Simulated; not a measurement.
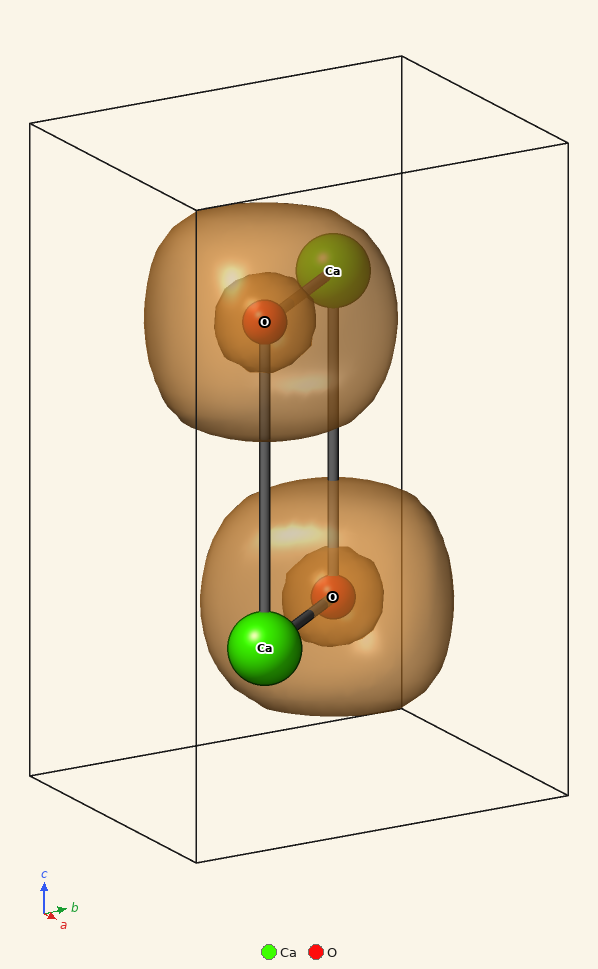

*CaO. Isosurface of the ELF at 0.7 (orange), seen slightly off an axis. Core shells and regions of very low density are left out. Sticks mark near contacts.*

Space group P6₃/mmc; a cell that goes back to a database of computed crystals (as listed there, or changed since), not necessarily the ambient phase.

Computed with DFT PBE, scalar-relativistic, plane waves, PAW.

Input file:

```
crystal:
  lattice:
    - [3.9919758245, 0.0, 0.0]
    - [-1.9959879122, 3.4571524753, 0.0]
    - [0.0, 0.0, 4.78484001]
  atoms:
    - { symbol: Ca, position: [0.33333333, 0.66666667, 0.75] }
    - { symbol: Ca, position: [0.66666667, 0.33333333, 0.25] }
    - { symbol: O, position: [0.33333333, 0.66666667, 0.25] }
    - { symbol: O, position: [0.66666667, 0.33333333, 0.75] }
basis:
  ecutwfc: 420
kpoints:
  mp_grid: { grid: [6, 6, 6] }
hamiltonian:
  xc: pbe
scf:
  occupations: { method: gaussian, width: 0.02 }
output:
  forces: true
  stress: true
  eigenvalues: true
  write_density: true
  write_potential: true
  elf: true
  volumetric_format: npy
relax:
  adjacent_minimum: "off"
  f_tol: 0.005
  max_steps: 80
  cell: { stress_tol: 0.05 }
```

Launched as:

```sh
dft run input.yaml --threads 4 --pin off --max-ram 9216MiB --backend cpu --events-out ev --progress --plain --runs-dir out
```

Below, planes, directions and counts refer to the conventional cell (a = 4.00 Å, b = 4.00 Å, c = 4.81 Å, α = 90.00°, β = 90.00°, γ = 120.00°).

The fields are those of the relaxed geometry.

Question: Describe the localisation domains.

Answer: The surface consists of two regions wrapped around O (the valence shell of each), counted in one cell of 4 atoms. Any copies at cell faces, edges or corners count once. Profiles from the grid: Ca–O (2.31 Å): the ELF is about 0.10 at the midpoint (a closed-shell, largely ionic contact). Ca–O (2.40 Å): the ELF peaks at about 0.85 in the valence shell of O, 0.7 Å from its nucleus, and is about 0.10 at the midpoint: a largely ionic contact.

Time and hardware: the PBE cell relaxation behind this (4 atoms in its input) took 3.7 s of wall time on 4 threads of Arm Neoverse V1, with a peak memory of 0.35 GiB. The host was shared, so the time is rough. The program was a development build.
